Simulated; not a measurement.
MoP: several calculations on one system

Part 1: Relaxation

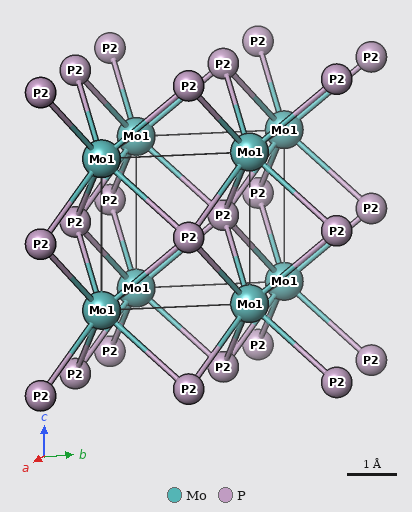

A crystal of MoP (set up in P-6m2), before the relaxation. A ball-and-stick model of the cell of the calculation, seen slightly off an axis.

The calculation used DFT PBEsol, scalar-relativistic, plane waves, PAW.

The input:
```yaml
crystal:
  lattice:
    - [3.2230000535, 0.0, 0.0]
    - [-1.6115000268, 2.7911999227, 0.0]
    - [0.0, 0.0, 3.191]
  atoms:
    - { symbol: Mo, position: [0.0, 0.0, 0.0] }
    - { symbol: P, position: [0.3333333333, 0.6666666667, 0.5] }
basis:
  ecutwfc: 420
kpoints:
  mp_grid: { grid: [15, 15, 14] }
hamiltonian:
  xc: pbesol
scf:
  occupations: { method: gaussian, width: 0.1 }
output:
  forces: true
  stress: true
  eigenvalues: true
relax:
  adjacent_minimum: "off"
  f_tol: 0.005
  max_steps: 80
  cell: { stress_tol: 0.05 }
```

**Predict the outcome.**

Over 3 accepted moves (4 points after the start) the energy falls by 5.3 meV per cell of the calculation. All forces vanish by symmetry, so only the cell relaxes. Pressure: −3.69 GPa at the start and 0.00 GPa at the end. At 1 point the geometry stayed and the basis and grid were re-selected for the new cell (energy shift of 0.1 meV per cell of the calculation at most each time). No atom moves by more than 0.005 Å relative to the cell. Cell: a = b 3.223 → 3.207 Å (−0.5 %), c 3.191 → 3.173 Å (−0.6 %). Volume −1.6 %. Among the contacts that change: Mo1–P2 2.451 → 2.438 Å. The space group stays P-6m2 (No. 187).

History of the run:

```tsv
step	E − E(0), meV/atom	pressure, GPa	volume, Å³/atom	note
0	0.00	-3.69	14.353	
1	-2.43	1.06	14.063	
2	-2.64	0.01	14.134	
3	-2.67	0.00	14.130	
4	-2.63	0.00	14.130	same geometry, new basis
```

Part 2: Relaxation

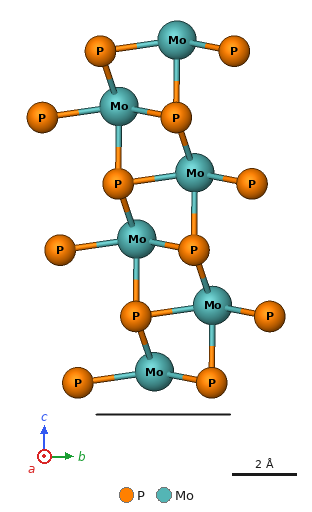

A slab of composition MoP (cut from the P-6m2 phase), before the relaxation. The picture is a ball-and-stick view of the 2 × 1 repeat of the cell, outlined in the plane, without the vacuum, seen along the a axis.

Case: (1 0 1) slab, atoms relaxed. The slab is the (1 0 1) face of MoP.

These are results of DFT PBEsol, scalar-relativistic, plane waves, PAW, not measurements.

Input file:
```yaml
crystal:
  lattice:
    - [3.2067708574, 0.0, 0.0]
    - [-1.6033854287, 4.2168894383, 0.0]
    - [0.0, 0.0, 25.7975039997]
  atoms:
    - { symbol: P, position: [0.4307180156, 0.8614360311, 0.2907258005] }
    - { symbol: Mo, position: [0.7168616187, 0.4337232373, 0.3042273617] }
    - { symbol: P, position: [0.1475796342, 0.2951592684, 0.371735168] }
    - { symbol: Mo, position: [0.4337232373, 0.8674464747, 0.3852367293] }
    - { symbol: P, position: [0.8644412529, 0.7288825058, 0.4527445356] }
    - { symbol: Mo, position: [0.150584856, 0.301169712, 0.4662460968] }
    - { symbol: P, position: [0.5813028716, 0.1626057431, 0.5337539032] }
    - { symbol: Mo, position: [0.8674464747, 0.7348929493, 0.5472554644] }
    - { symbol: P, position: [0.2981644902, 0.5963289805, 0.6147632707] }
    - { symbol: Mo, position: [0.5843080933, 0.1686161867, 0.628264832] }
    - { symbol: P, position: [0.0150261089, 0.0300522178, 0.6957726383] }
    - { symbol: Mo, position: [0.301169712, 0.602339424, 0.7092741995] }
basis:
  ecutwfc: 420
kpoints:
  mp_grid: { grid: [12, 8, 1] }
hamiltonian:
  xc: pbesol
scf:
  occupations: { method: gaussian, width: 0.1 }
output:
  forces: true
  eigenvalues: true
relax:
  adjacent_minimum: "off"
  f_tol: 0.02
  max_steps: 60
efield:
  axis: 3
  dipole_correction: true
```

Where does the relaxation end?

P11 moves most relative to the structure's centre: 0.22 Å at 27° to the normal (+c side). By element the largest moves are P 0.22 Å, Mo 0.20 Å. The lattice vectors keep their values. Near-neighbour distances that change, for instance: Mo10–P11 2.438 → 2.605 Å, P9–Mo12 2.438 → 2.289 Å, Mo10–Mo12 3.207 → 3.062 Å, Mo2–Mo4 3.207 → 3.067 Å. Bond angles that change, for instance: P9–Mo12–P11 81.2° → 91.4°, Mo10–P11–Mo12 135.4° → 126.4°, P1–Mo2–P3 135.4° → 142.8°. The energy falls by 0.411 eV per cell of the calculation in 4 accepted moves (5 points after the start). The largest force component goes from 2 to 0.019 eV/Å. 1 step only repeated the SCF at the same geometry. The run took roughly 11 core-minutes on a shared host.

History of the run:

```tsv
step	E − E(0), meV/atom	largest force component, eV/Å	note
0	0.00	2.0237	
1	-26.95	1.0868	
2	-33.16	0.2608	
3	-33.64	0.2965	
4	-34.25	0.0194	
5	-34.25	0.0193	same geometry, SCF repeated
```

After the run, drawn alike:

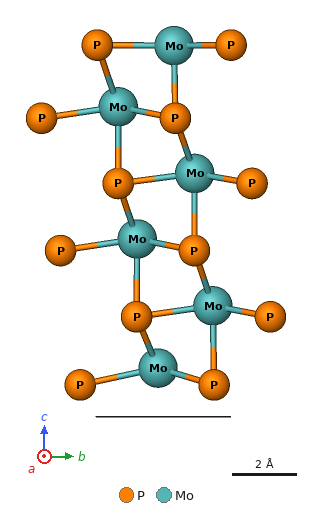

Part 3: A change

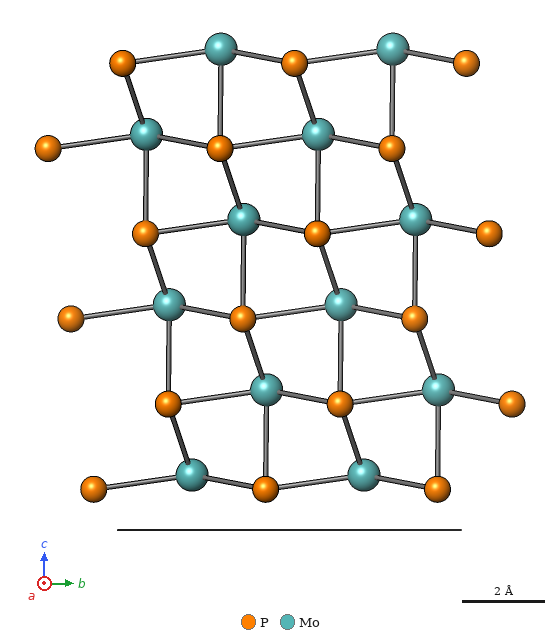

Reference structure: a (1 0 1) slab of MoP as cut from the relaxed bulk. The picture is a ball-and-stick view of the 2 × 2 repeat of the cell, outlined in the plane, without the vacuum, seen along the a axis.

These are results of DFT PBEsol, scalar-relativistic, plane waves, PAW, not measurements. (plane-wave cutoff 420 eV; occupations gaussian; smearing width 0.1 eV; no spin polarisation) The k-mesh is chosen for each cell (12×8×16, 12×8×1).

Now this is done to it. The atoms of the slab are relaxed at the bulk's in-plane cell.

Predict the response.

The surface energy (mean of the two faces) falls from 2.50 to 2.26 J/m². The top spacing, between the Mo and P planes, goes from 0.35 to -0.02 Å (−104.6 %), the bottom one (P to Mo) from 0.35 to 0.53 Å (+52.0 %). The cell stays as it was. A P atom moves most relative to the structure's centre: 0.22 Å at 27° to the normal (+c side). Largest moves by element: P 0.22 Å, Mo 0.20 Å. Some distances before and after: Mo–P 2.438 → 2.289 to 2.605 Å.

The changed structure in the same view:

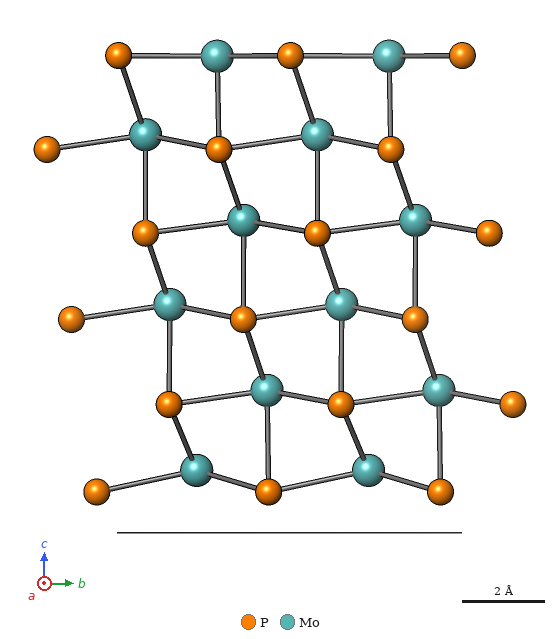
